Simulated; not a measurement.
# Single-point calculation of Al₂Ru

Al₂Ru (I4/mmm, 3 atoms in the cell), computed with DFT r2SCAN, scalar-relativistic, plane waves, PAW, no spin polarisation.

The structure derives from a Materials Project entry. It belongs to a series of runs on one base structure; here: ratio of the length along z to the lengths across it x 1.1, volume and fractional coordinates fixed. Figures and captions count atoms from 1; the log counts them from 0 in places.

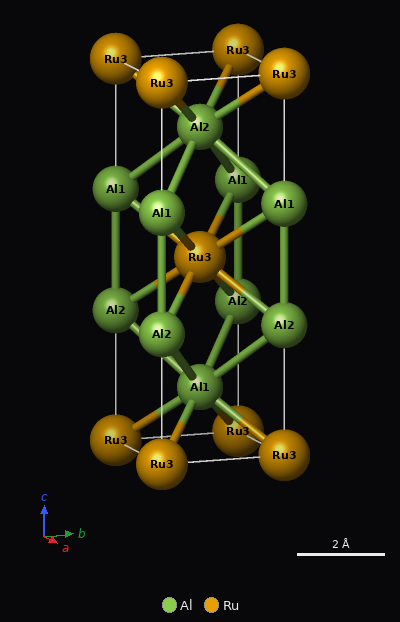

**Figure 1.** The structure as given in the input (ball-and-stick view of the cell 2 times as large as that of the calculation, set on its symmetry axes, seen slightly off an axis; atoms are numbered from 1 in the order of the input).

### Input file
```yaml
crystal:
  lattice:
    - [-1.5120995075, 1.5120995075, 4.4994966117]
    - [1.5120995075, -1.5120995075, 4.4994966117]
    - [1.5120995075, 1.5120995075, -4.4994966117]
  atoms:
    - { symbol: Al, position: [0.6590940354, 0.6590940354, 0.0] }
    - { symbol: Al, position: [0.3409059646, 0.3409059646, 0.0] }
    - { symbol: Ru, position: [0.0, 0.0, 0.0] }
basis:
  ecutwfc: 500
kpoints:
  mp_grid: { grid: [24, 24, 24] }
hamiltonian:
  xc: r2scan
scf:
  occupations: { method: gaussian, width: 0.15 }
output:
  forces: true
  stress: true
  eigenvalues: true
  write_density: true
  write_potential: true
  elf: true
  volumetric_format: npy
```

Run on 1 thread of Intel Xeon (Granite Rapids), 32 GiB of memory available, shared host.

Launch command:
```bash
dft run input.yaml --threads 1 --pin off --max-ram 2560MiB --backend cpu --events-out ev --progress --plain --runs-dir out
```

### Output
```
Engine: dft, x86_64-unknown-linux-gnu
Pseudopotentials: kind: paw
Pseudopotential: Al, paw, valence charge 3, recommended cutoff 500 eV (meta_gga), Al.paw
Pseudopotential: Ru, paw, valence charge 16, recommended cutoff 500 eV (meta_gga), Ru.paw
Functional definition: r2SCAN
  parameter k0 = 0.174
  parameter k1 = 0.065
  parameter a1 = 4.9479
  exchange = r2scan_x(k0 = k0, k1 = k1, a1 = a1)
  correlation = r2scan_c
Crystal: 3 atoms, lattice volume = 41.151 Å³
Basis set: ecut = 500 eV, 1029 PW (Γ), exchange–correlation on 160×160×160 points (64 copies of the dense FFT grid, shifted against one another)
Bands: 15, of which v1, the nominal top of the filled ones, is band 11 counted from 1 (10 counted from 0)
Symmetry: 16 space group operations
Space group: I4/mmm (ITA 139), of the structure as read, at distance tolerance 3.5e-5 Å
k-points: 1063 of 13824
Non-local potential: Al, projectors of the file, l = 0: 2, l = 1: 2, l = 2: 1
Non-local potential: Ru, projectors of the file, l = 0: 3, l = 1: 2, l = 2: 2, l = 3: 1
PAW form: soft (Blöchl's): semilocal exchange-correlation on the pseudo side does not see the compensation charge
PAW frozen core: Al, regenerated for the run's functional (the file was generated under x = pbe(κ = 0.804, μ = 0.2195149727645171), c = pbe(β = 0.06672455060314922))
PAW frozen core: Ru, regenerated for the run's functional (the file was generated under x = pbe(κ = 0.804, μ = 0.2195149727645171), c = pbe(β = 0.06672455060314922))
PAW one-centre angular grid: Al, 302 points (default); XC on 160 Gauss nodes
PAW one-centre angular grid: Ru, 590 points (default); XC on 160 Gauss nodes
Initial density: superposition of atomic densities (neutral atoms: chi_scale 0, normalization atom), corrected by the library's trained network
Initial wavefunctions: pseudopotential atomic-orbital guess
Functional: x = r2scan, c = r2scan; τ floored in thin density (d = 2e-4 eV/Å³)
SCF iter   1: F=—  HF=-6973.584650 eV  |F-HF|=—  |Δ(HF+E_count)|=         —  Δρ=8.61e-3  dr2=1.41e-2  dr2_τ=3.63e-2  ethr=1.77e-3  ⟨swp⟩=5.1  Hψ=86823  notcnv=0
preconditioner: auto → none  [insulator: Δε(μ)=0.217 eV  Ē_g=7.689 eV  σ=0.150 eV  W_gap=0.65  n_scr=10 (ndim 8)  ℏωp=21.7 eV  f_vac=0.000  D(μ)=0.06/eV (n_scr^D=0)  ε∞_Penn≈8.9]
SCF iter   2: F=—  HF=-6973.608531 eV  |F-HF|=—  |Δ(HF+E_count)|=   2.39e-2  Δρ=4.42e-3  dr2=3.16e-3  dr2_τ=9.75e-5  ethr=6.41e-5  ⟨swp⟩=2.3  Hψ=35844  notcnv=0
SCF iter   3: F=—  HF=-6973.608293 eV  |F-HF|=—  |Δ(HF+E_count)|=   2.38e-4  Δρ=4.23e-4  dr2=9.49e-5  dr2_τ=6.37e-6  ethr=1.44e-5  ⟨swp⟩=2.4  Hψ=26084  notcnv=0
SCF iter   4: F=—  HF=-6973.608285 eV  |F-HF|=—  |Δ(HF+E_count)|=   8.35e-6  Δρ=2.43e-4  dr2=4.94e-5  dr2_τ=1.34e-6  ethr=4.31e-7  ⟨swp⟩=2.0  Hψ=22051  notcnv=0
SCF iter   5: F=—  HF=-6973.608286 eV  |F-HF|=—  |Δ(HF+E_count)|=   1.49e-6  Δρ=2.84e-4  dr2=5.24e-5  dr2_τ=4.48e-6  ethr=2.25e-7  ⟨swp⟩=2.0  Hψ=22257  notcnv=0
SCF iter   6: F=—  HF=-6973.608279 eV  |F-HF|=—  |Δ(HF+E_count)|=   7.18e-6  Δρ=1.10e-4  dr2=8.04e-6  dr2_τ=9.75e-8  ethr=2.25e-7  ⟨swp⟩=1.0  Hψ=15963  notcnv=0
SCF iter   7: F=—  HF=-6973.608278 eV  |F-HF|=—  |Δ(HF+E_count)|=   9.93e-7  Δρ=2.59e-5  dr2=4.09e-7  dr2_τ=4.58e-9  ethr=3.65e-8  ⟨swp⟩=1.8  Hψ=17899  notcnv=0
SCF iter   8: F=-6973.608278 eV  HF=-6973.608278 eV  |F-HF|=2.37e-9  |Δ(HF+E_count)|=   3.14e-8  Δρ=2.88e-6  dr2=3.76e-9  dr2_τ=1.28e-10  ethr=4.55e-10  ⟨swp⟩=8.4  Hψ=91959  notcnv=0
SCF 1 converged in 8 iterations: F = -6973.608278 eV  dr2 = 3.76e-9
  greatest PAW one-centre occupation: 0.997 electrons in one spin orbital (limit 2), on the Ru atom at site 2 (counted from 0), in its partial waves of l = 1
```

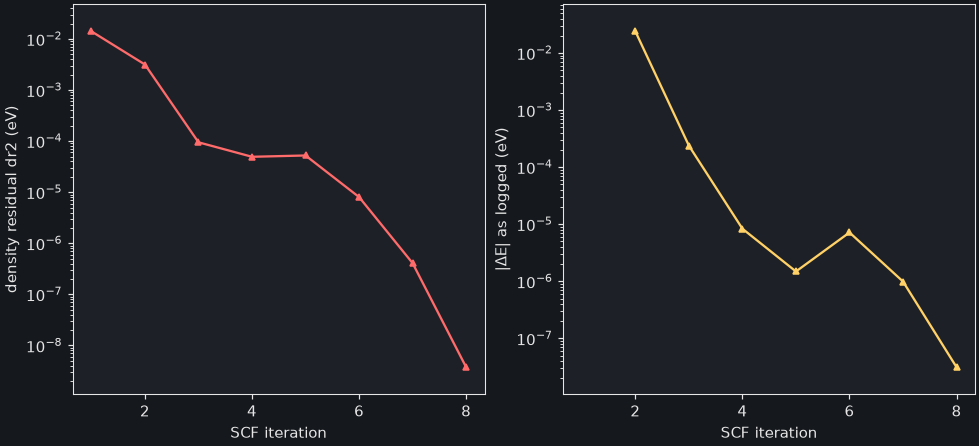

**Figure 2.** Convergence of the self-consistent field: density residual dr2 and size of the energy change against the SCF iteration. The residual falls almost steadily, with no more than small rises.

```
SCF converged after 8 iterations
Free energy (F): -6973.608278 eV
Harris-Foulkes:  -6973.608278 eV  (|F-HF|=2.37e-9)
Internal energy: -6973.607607 eV  (E = F + TS)
E sigma→0 (E₀):  -6973.607942 eV
Entropy (-TS):   -0.000671 eV (-0.224 meV/atom)
Fermi energy:    14.148792 eV
--- Per-component energies (eV) ---
  E_band       = -158.968464
  E_kinetic    = 567.335692
  E_local      = -2204.781045  (includes V_loc(G=0)·N_el)
  E_nonlocal   = 362.658416
  E_hartree    = 832.183981
  E_xc         = -260.688484
  E_vxc        = -333.893618  (∫ρ·V_xc dr)
  E_paw        = -4426.122656  (= ΣΔE_a)
  E_vpaw       = -236.440842  (= ΣTr[D̂ρ^β])
  E_aug_tail   = 0.000093  (compensation charges beyond the density's cutoff)
  E_vtau       = 21.788093  (kinetic-family band-sum trace: ∫τ·v_τ [+ j·A + Jᵃ·Aᵃ] dr)
  E_ewald      = -1843.762433
  E_core_change = -0.431172  (= ΣΔE_core)
  E_smearing   = -0.000671  (= −TS)
  E_closure    = -0.000000  (closes the sum)
  Σ components = -6973.608278   (vs F -6973.608278, Δ=0.00e0)
--- Forces (eV/Å), atoms counted from 1 ---
  atom   1  Al     0.00000000    -0.00000000    -0.78694914
  atom   2  Al     0.00000000     0.00000000     0.78694914
  atom   3  Ru    -0.00000000     0.00000000    -0.00000000
  max |Σ_I F_I| component: 2.22e-16 eV/Å
--- Stress (GPa, compression-positive) ---
        6.900383       0.000000      -0.000000
        0.000000       6.900383      -0.000000
        0.000000       0.000000     -12.335955
  P = ⅓ Tr σ = 0.4883 GPa (4.883 kbar)
--- Band table (eV; the first three rows and the last of 1063) ---
  k-point 0: bands = ["-60.5542", "-29.8221", "-29.7261", "-29.7261", "2.4762", "8.1428", "10.1894", "10.8661", "12.2470", "12.2470", "13.4733", "15.6490", "19.0817", "20.9052", "20.9052"]
  k-point 1: bands = ["-60.5537", "-29.8213", "-29.7294", "-29.7291", "2.5400", "8.2044", "10.2197", "10.7618", "12.1590", "12.3996", "13.3921", "15.6493", "18.7520", "20.4786", "21.3569"]
  k-point 2: bands = ["-60.5522", "-29.8192", "-29.7390", "-29.7380", "2.7303", "8.3850", "10.3107", "10.5413", "11.9101", "12.7589", "13.1542", "15.6534", "18.1874", "19.7052", "21.0251"]
  k-point 1062: bands = ["-60.5542", "-29.8237", "-29.7261", "-29.7261", "4.0038", "5.1518", "10.0729", "11.0424", "12.5254", "12.5254", "13.4855", "18.3769", "18.3769", "18.9168", "20.6213"]
```

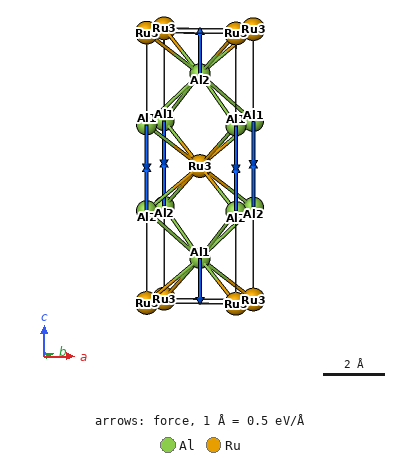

**Figure 3.** Forces on the atoms as blue arrows (ball-and-stick view of the cell 2 times as large as that of the calculation, set on its symmetry axes, seen at an oblique angle; atoms are numbered from 1 in the order of the input). The largest act on Al1, Al2 (0.79 eV/Å). The geometry is not a stationary point of this energy.

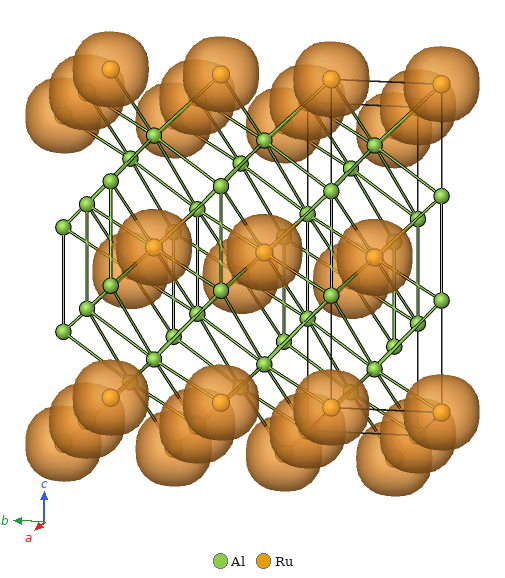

**Figure 4.** Isosurface of the valence electron density at 0.6 e/Å³ (orange), seen at an oblique angle. Sticks mark near contacts. The outline is the cell set on symmetry axes. At this value the density breaks into separate islands; it holds about 60 % of the electrons treated as valence (semicore included). It is pinched off along the Al–Ru (2.57 Å), Al–Al (2.69 Å) and Al–Al (2.86 Å) contacts. On the grid the lowest density along these lines, outside the cores, is 0.28 e/Å³ (Al–Ru, 2.57 Å), 0.21 e/Å³ (Al–Al, 2.69 Å) and 0.22 e/Å³ (Al–Al, 2.86 Å). In a PAW calculation such maps are meaningful between the atoms, not at the nuclei.

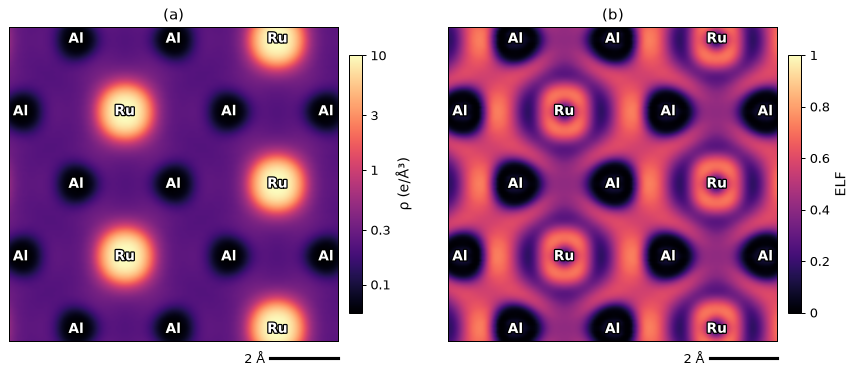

**Figure 5.** (a) valence pseudo-density; (b) electron localisation function on the (110) plane of the conventional cell. Atoms in the plane: Al and Ru. Al–Ru (2.57 Å): ρ is about 0.38 e/Å³ halfway; the ELF is about 0.40 at the midpoint. Al–Al (2.69 Å): the density is about 0.22 e/Å³ at the midpoint; the ELF is about 0.55 at the midpoint. Al–Al (2.86 Å): ρ is about 0.22 e/Å³ halfway; the ELF is about 0.40 at the midpoint. Away from the nuclei the density in this plane falls to 0.21 e/Å³ at its lowest. The strong features right at Ru lie inside the PAW spheres (semicore, d or f shells) and say nothing about bonding.

### Results in brief

| quantity | value |
| --- | --- |
| outcome | converged |
| space group (tolerance 0.01 Å) | I4/mmm (139) |
| electrons treated | 22 |
| free energy | −6973.6083 eV |
| Fermi energy | 14.149 eV |
| gap on the k-point mesh | 0.21 eV |
| pressure | 0.49 GPa |
| largest force (length of the vector) | 0.787 eV/Å |
| wall time | 57 s |
| peak memory | 1.2 GiB |
